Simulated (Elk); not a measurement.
# Single-point calculation, with input and output: Li

Li (Fm-3m, 1 atom in the cell), computed with DFT, PBEsol, all-electron APW+lo, Dirac cores, scalar-relativistic bands; ground state, no spin polarisation (Elk 11.2.3 (patched build)).

The structure derives from an entry of the Crystallography Open Database.

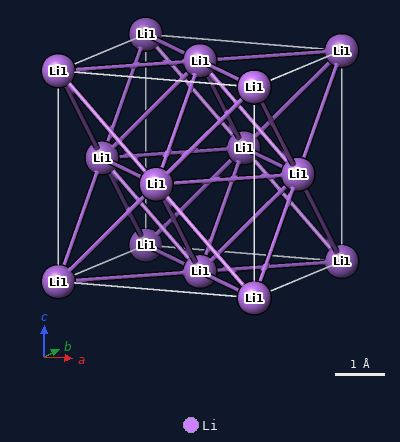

Fig. 1: The input geometry (ball-and-stick view of the cell 4 times as large as that of the calculation, set on its symmetry axes, seen at an oblique angle; atoms are numbered from 1 in the order of the input). Near neighbours in the crystal (not all of them lie inside the picture): Li has 12 Li at 3.11 Å.

### Input file (elk.in)
```
tasks
  0

xctype
  22

rgkmax
  7.5

gmaxvr
  14.0

lmaxapw
  9

lmaxo
  7

lmaxi
  2

nrmtscf
  1.5

lradstp
  4

nempty
  5

epspot
  1e-06

epsengy
  0.0001

maxscl
  150

swidth
  0.001

sppath
  './'

avec
  0.00000000000 4.16117692643 4.16117692643
  4.16117692643 0.00000000000 4.16117692643
  4.16117692643 4.16117692643 0.00000000000

atoms
  1
  'Li.in'
  1
  0.000000000000 0.000000000000 0.000000000000   0.000 0.000 0.000

ngridk
  10 10 10
```

Machine: 1 thread of Arm Neoverse V2, 24 GiB of memory available, shared host.

Launch command:
```bash
OMP_NUM_THREADS=1 elk
```

### Standard output
```
┌─────────────────────────────────┐
│ Elk code version 11.2.3 started │
└─────────────────────────────────┘

Info(readinput): the functional depends on the density's gradient
 twice the muffin-tin radial points are taken where nrmtscf is not given

┌──────────────────┐
│ Current task : 0 │
└──────────────────┘

┌──────────────────┐
│ Elk code stopped │
└──────────────────┘
```

### INFO.OUT (set-up, first and last loops)
```
┌─────────────────────────┐
│ Elk code version 11.2.3 │
└─────────────────────────┘

All units are atomic (Hartree, Bohr, etc.)

┌─────────────────────────────────────────────────┐
│ Ground-state run starting from atomic densities │
└─────────────────────────────────────────────────┘

Lattice vectors :
   0.000000000       4.161176926       4.161176926
   4.161176926       0.000000000       4.161176926
   4.161176926       4.161176926       0.000000000

Reciprocal lattice vectors :
 -0.7549769474      0.7549769474      0.7549769474
  0.7549769474     -0.7549769474      0.7549769474
  0.7549769474      0.7549769474     -0.7549769474

Unit cell volume      :    144.1048311
Brillouin zone volume :    1.721317818

Muffin-tin inner radius fraction :   0.1000000000E-01

Nuclei treated as point charges

Species : 1 (Li)
 parameters loaded from : Li.in
 name : lithium
 nuclear charge    :   -3.000000000
 electronic charge :    3.000000000
 atomic mass :    12652.66898
 muffin-tin radius :    1.800000000
 number of radial points in muffin-tin :    449
 inner part over the whole radius :   0.8971298512E-02
 number on inner part of muffin-tin    :    305
 approximate nuclear radius :   0.4000070961E-04
 number of mesh points to nuclear radius :    122
 atomic positions (lattice), magnetic fields (Cartesian) :
  1 :   0.00000000  0.00000000  0.00000000    0.00000000  0.00000000  0.00000000

Total number of atoms per unit cell :    1
Total muffin-tin volume :    24.42902447
 ratio of muffin-tin to unit cell volume :   0.1695225919

Spin treatment :
 spin-unpolarised

Number of Bravais lattice symmetries :   48
Number of crystal symmetries         :   48
Crystal has inversion symmetry
Real symmetric eigensolver will be used

k-point grid :     10    10    10
k-point offset :    0.000000000       0.000000000       0.000000000
k-point set is reduced with full crystal symmetry group
Total number of k-points :       47

Muffin-tin radius times maximum |G+k| :    7.500000000
 using average radius
Maximum |G+k| for APW functions       :    4.166666667
Maximum (1/2)|G+k|²                   :    8.680555556
Maximum |G| for potential and density :    14.00000000
Constant for pseudocharge density :    6
 order of it for each species :   13
 order of it for pair densities of each species (exact exchange by exxq0 0: 14) :   11
Radial integration step length :    4

G-vector grid sizes :     27    27    27
Number of G-vectors :     6615

Maximum angular momentum used for
 APW functions            :    9
 outer part of muffin-tin :    7
 inner part of muffin-tin :    2

Total nuclear charge    :   -3.000000000
Total core charge       :    0.000000000
Total valence charge    :    3.000000000
Total excess charge     :    0.000000000
Total electronic charge :    3.000000000

Effective Wigner radius, rₛ :    2.255050259

Number of empty states         :      5
Total number of valence states :      7
Total number of core states    :      0

Third-order local-orbitals added for an l without core states : T
Total number of local-orbitals :      9

Exchange-correlation functional :     22     0     0
 PBEsol, Phys. Rev. Lett. 100, 136406 (2008)
 gradient requirement :    1
 generalised gradient approximation (GGA)

Smearing type :    3
 Fermi-Dirac
Smearing width :   0.1000000000E-02
Effective electronic temperature (K) :    315.7750248

Mixing type :    3
 Broyden mixing, J. Phys. A: Math. Gen. 17, L317 (1984)

Kohn-Sham potential initialised from atomic data

┌──────────────────────────────┐
│ Self-consistent loop started │
└──────────────────────────────┘

┌─────────────────┐
│ Loop number : 1 │
└─────────────────┘

Energies :
 Fermi                       :     0.50154397518414E-02
 sum of occupied eigenvalues :     -3.4072383208388
 electron kinetic            :      7.3860149162596
 core electron kinetic       :      0.0000000000000
 Coulomb                     :     -13.057355560047
 Coulomb potential           :     -8.4633274844634
 nuclear-nuclear             :     -2.4790918187677
 electron-nuclear            :     -12.736916216923
 Hartree                     :      2.1586524756440
 Madelung                    :     -8.8256918178152
 xc potential                :     -2.3299257526350
 exchange                    :     -1.7009038024520
 correlation                 :    -0.91911395954994E-01
 electron entropic           :    -0.67629866309400E-04
 total energy                :     -7.4642234720606

Charges :
 core                        :    0.000000000
 valence                     :    3.000000000
 interstitial                :   0.8930415934
 muffin-tins (core leakage)
  species : 1 (Li)
   atom 1                    :    2.106958407     (   0.000000000    )
 total in muffin-tins        :    2.106958407
 total calculated charge     :    3.000051815
 total charge                :    3.000000000
 error                       :   0.5181488609E-04

[... loops left out ...]

┌──────────────────┐
│ Loop number : 14 │
└──────────────────┘

Energies :
 Fermi                       :     0.11406715650782E-01
 sum of occupied eigenvalues :     -3.3939730380253
 electron kinetic            :      7.3822601136917
 core electron kinetic       :      0.0000000000000
 Coulomb                     :     -13.050128704697
 Coulomb potential           :     -8.4583802284377
 nuclear-nuclear             :     -2.4790918187677
 electron-nuclear            :     -12.727544597753
 Hartree                     :      2.1565077118235
 Madelung                    :     -8.8209385904784
 xc potential                :     -2.3178529232793
 exchange                    :     -1.7001958521004
 correlation                 :    -0.91900579170484E-01
 electron entropic           :    -0.67870922855797E-04
 total energy                :     -7.4600328931993

Charges :
 core                        :    0.000000000
 valence                     :    3.000000000
 interstitial                :   0.8941817428
 muffin-tins (core leakage)
  species : 1 (Li)
   atom 1                    :    2.105818257     (   0.000000000    )
 total in muffin-tins        :    2.105818257
 total calculated charge     :    2.999988751
 total charge                :    3.000000000
 error                       :   0.1124866064E-04

┌──────────────────────────────┐
│ Self-consistent loop stopped │
└──────────────────────────────┘

Wrote STATE.OUT
```

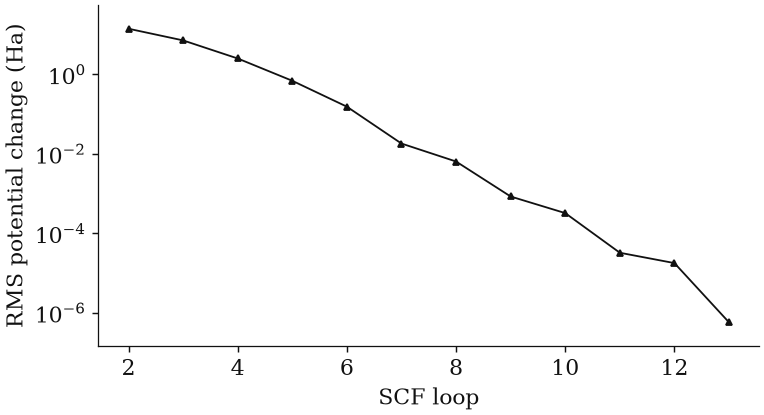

Fig. 2: Convergence of the self-consistent field: RMS potential change against the SCF loop. The residual falls at every step.

### Key numbers

```json
{"quantity": "outcome", "value": "converged"}
{"quantity": "space group (tolerance 0.01 Å)", "value": "Fm-3m (225)"}
{"quantity": "total energy", "value": "−7.460033 hartree"}
{"quantity": "Fermi energy", "value": "0.011407 hartree"}
{"quantity": "wall time", "value": "4.7 s"}
{"quantity": "peak memory", "value": "0.04 GiB"}
```
